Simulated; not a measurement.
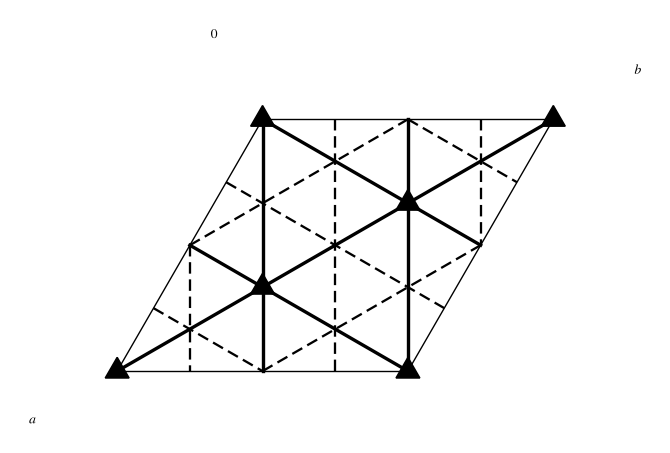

Symmetry elements of a space group, projected down c, computed from the operations of a computed or model structure of composition SrGaGeH.

Graphical symbols as in the International Tables (origin upper left, heights as fractions; handed screw axes are marked by their printed symbols).

Q: Which space group is it?

A: P3m1 (No. 156); primitive trigonal (hexagonal lattice), point group 3m, 6 general positions a cell.

Q: List the elements shown.

A: 3 axes along c at (0, 0), (1/3, 2/3), (2/3, 1/3); mirror planes holding c and [1 2 0] or [2 1 0] or [−1 1 0]; in-plane glide planes holding c and [1 2 0] or [2 1 0] or [−1 1 0]. Heights repeat every half period; positions are (a, b) fractions, modulo 1.

Q: Write the general positions (in any order).

A: x, y, z; −y, x−y, z; −x+y, −x, z; −y, −x, z; −x+y, y, z; x, x−y, z

The run behind this (4 atoms in its input) took 1.7 min (wall time) on one thread (processor not recorded). The program was a development build.
